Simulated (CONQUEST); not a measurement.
## A series of single points on GaAs

System: GaAs (P6₃mc, 8 atoms in the cell).
Method: Kohn-Sham DFT of a periodic cell, LDA, PseudoDojo NC LDA, no spin polarisation (CONQUEST 1.3).

The 7 runs differ only in the geometry, by an even scaling of the cell at fixed fractional positions. The structure derives from a Materials Project entry.

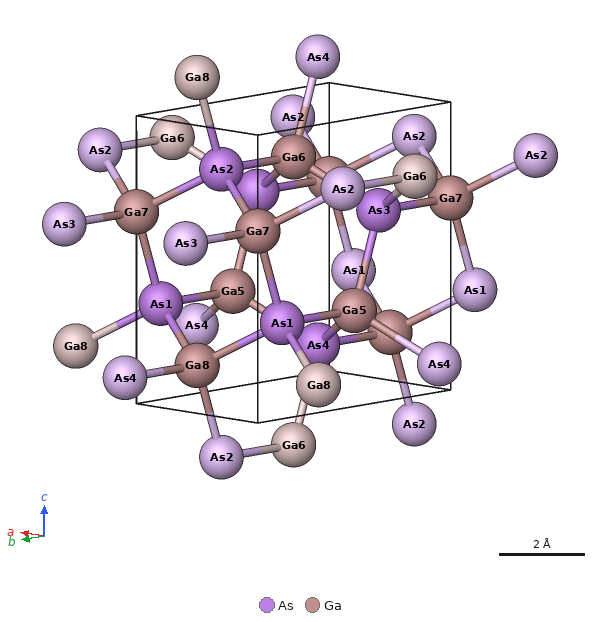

Figure 1. The structure of run 4 (ball-and-stick view of the cell of the calculation, seen at an oblique angle; neighbours outside the cell are drawn fainter; atoms are numbered from 1 in the order of the input).

## Input of run 4
```
IO.Title GaAs
IO.Coordinates coords.dat
IO.FractionalAtomicCoords T
IO.Iprint 2
IO.Iprint_init 1
General.NumberOfSpecies 2
General.PseudopotentialType hamann
AtomMove.TypeOfRun static
AtomMove.FullStress T
Grid.PointsAlongX 40
Grid.PointsAlongY 64
Grid.PointsAlongZ 72
DM.SolutionMethod diagon
Diag.MPMesh T
Diag.GammaCentred T
Diag.MPMeshX 6
Diag.MPMeshY 4
Diag.MPMeshZ 4
Diag.kT 0.00183747
minE.SCTolerance 1e-6
SC.MaxIters 100
IO.AtomChargeOutput T
%block ChemicalSpeciesLabel
1 74.920 As
2 69.720 Ga
%endblock
```

Command:
```bash
Conquest
```

Lattice vectors (Å) and fractional positions of run 4:
```
   3.993590    0.000000    0.000000
   0.000000    6.586109    0.000000
   0.000000    0.000000    6.917102
As  0.000000  0.874016  0.333333
As  0.500000  0.874016  0.833333
As  0.000000  0.374016  0.666667
As  0.500000  0.374016  0.166667
Ga  0.000000  0.499984  0.333333
Ga  0.500000  0.499984  0.833333
Ga  0.000000  0.999984  0.666667
Ga  0.500000  0.999984  0.166667
```

Run 3 has the same physical settings and fractional positions; its lattice vectors (Å) are:
```
   3.966787    0.000000    0.000000
   0.000000    6.541906    0.000000
   0.000000    0.000000    6.870677
```

## Results, with one run withheld

| run | volume per atom (Å³) | free energy per atom, from the lowest run given (meV) | pressure (GPa) | gap on the mesh (eV) |
| --- | --- | --- | --- | --- |
| 1 | 21.377 | 5.86 | 3.07 | 0.73 |
| 2 | 21.832 | 0.00 | 1.13 | 0.63 |
| 3 | 22.287 | ? | ? | ? |
| 4 | 22.742 | 1.76 | −1.68 | 0.30 |
| 5 | 23.197 | 8.24 | −2.88 | 0.15 |
| 6 | 23.652 | 18.20 | −4.13 | 0.00 |
| 7 | 24.106 | 31.17 | −4.97 | 0.00 |

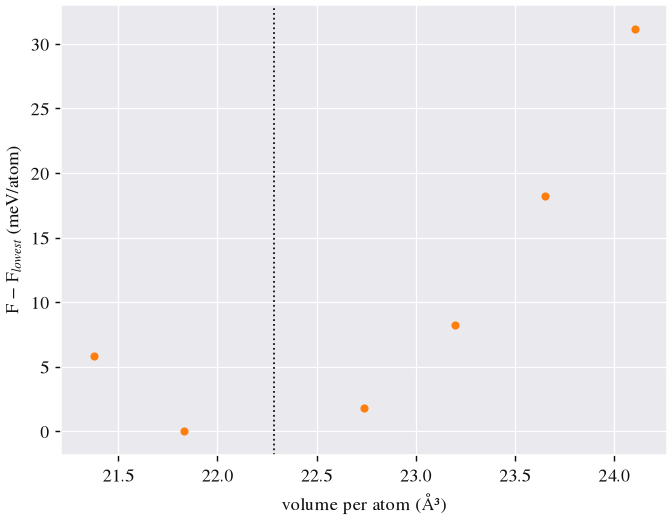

Figure 2. Free energy per atom of the runs given; the dotted line marks run 3.

Estimate the energy of run 3 from the others.

A cubic polynomial in V^(−2/3) (the Birch–Murnaghan form), fitted to the 6 runs given, misses them by at most 0.07 meV per atom. With x = V^(−2/3) − 0.12443 Å⁻², it reads F = 2.1368 − 3097.8 x + 7.0052e+05 x² + 91936 x³ (meV per atom). At run 3 it gives −1.19 meV per atom, and the run itself gives −1.06. The slope of the fit gives a pressure −dF/dV of −0.31 GPa there, and the run prints −0.36 GPa. The fit has its minimum at 22.189 Å³ per atom, where V d²F/dV² gives 72.2 GPa. Cell shape and fractional positions are held, so this is the stiffness under even scaling; the relaxed bulk modulus wasn't computed. The gap on the mesh lies between 0.00 eV (run 6) and 0.73 eV (run 1); run 3 has 0.46 eV. These are gaps of this functional on this mesh, which can miss the band edges; they aren't the measured gap.

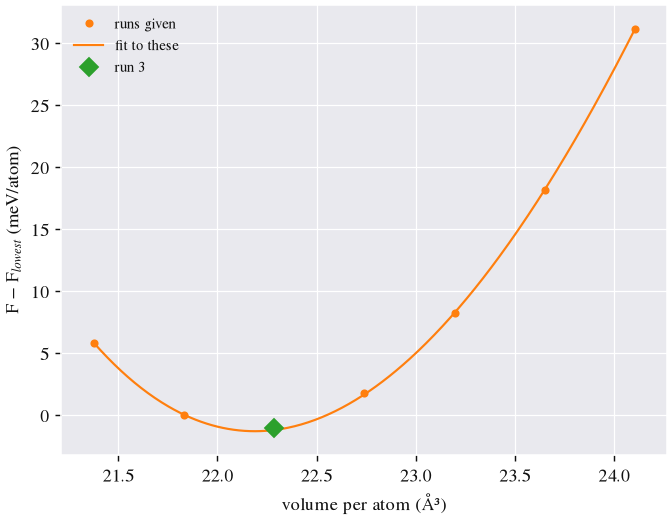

Figure 3. The fit and the withheld run.

## Some lines of the output (run 3)
```
[...]
          DFT Total Energy                 :      -729.333174928340213 Ha
          Free Energy (E-TS)               :      -729.362686320441867 Ha
          DFT Total Energy                 :      -729.358948119242314 Ha
          Free Energy (E-TS)               :      -729.359880709061031 Ha
          DFT Total Energy                 :      -729.359589328688912 Ha
          Free Energy (E-TS)               :      -729.359647975208418 Ha
          DFT Total Energy                 :      -729.359636874334910 Ha
          Free Energy (E-TS)               :      -729.359644509538612 Ha
          DFT Total Energy                 :      -729.359638050379317 Ha
          Free Energy (E-TS)               :      -729.359644097718387 Ha
          DFT Total Energy                 :      -729.359637835525177 Ha
      | Free Energy as E-TS      =      -729.359644097718387 Ha
      |* DFT total energy        =      -729.359637835525177 Ha
    force: Average pressure:     -0.36016828 GPa
```

Notes: With a small basis of atomic orbitals these values can differ much from converged plane-wave results.

Timing: 7 timed runs behind this (LDA equation of state) took 1.7 to 2 min of wall time each (median 1.9 min), on one thread of Intel Xeon Platinum 8559C (Emerald Rapids). The hosts were shared with other jobs.
